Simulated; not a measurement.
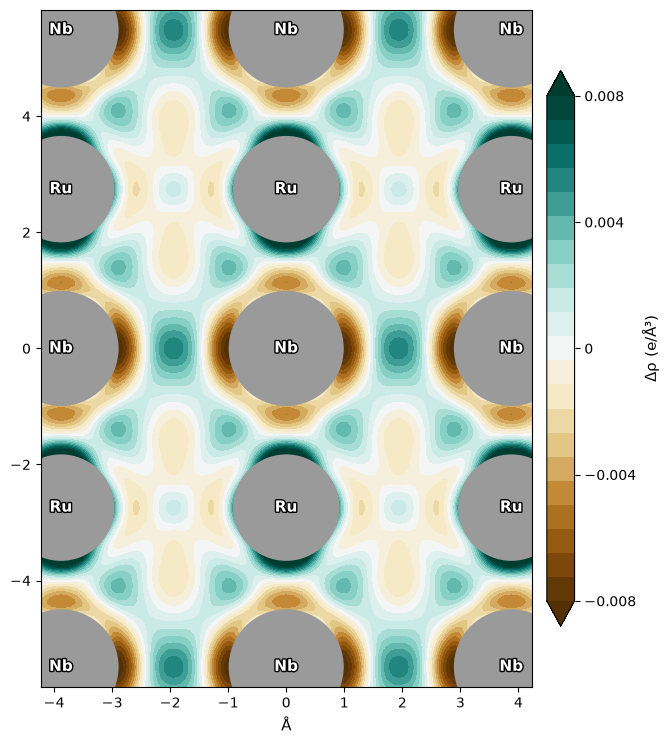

NbRu$_{3}$: difference of two self-consistent densities at the same geometry, ρ(r2SCAN) − ρ(PBE), on the (110) plane of the conventional cell. Grey discs cover the cores, where the PAW densities can't be compared. Cores are masked to 1.0 Å (Nb) and 0.9 Å (Ru).

Space group Pm-3m.

Both runs: unnamed code, scalar-relativistic, plane waves and PAW, same cutoff, k-points and PAW files (made with PBE).

> How does the change of level move the electrons?

Against PBE, and outside the masked cores, the largest gain lies at the edge of the masked core of Ru, and the largest loss lies at the edge of the masked core of Nb.
Bader charges are Nb +1.25 and Ru −0.41 e with PBE and Nb +1.35 and Ru −0.45 e with r2SCAN. Among metals such charges hang on how the charge between the atoms is shared out.
At this volume the pressure is 3 GPa with PBE and −2 GPa with r2SCAN.

Of two timed runs behind this (inputs of 4 atoms), the shorter took 38 s of wall time and the longer 51 s, on one thread of Arm Neoverse N1. The hosts were shared, and the program was a development build.
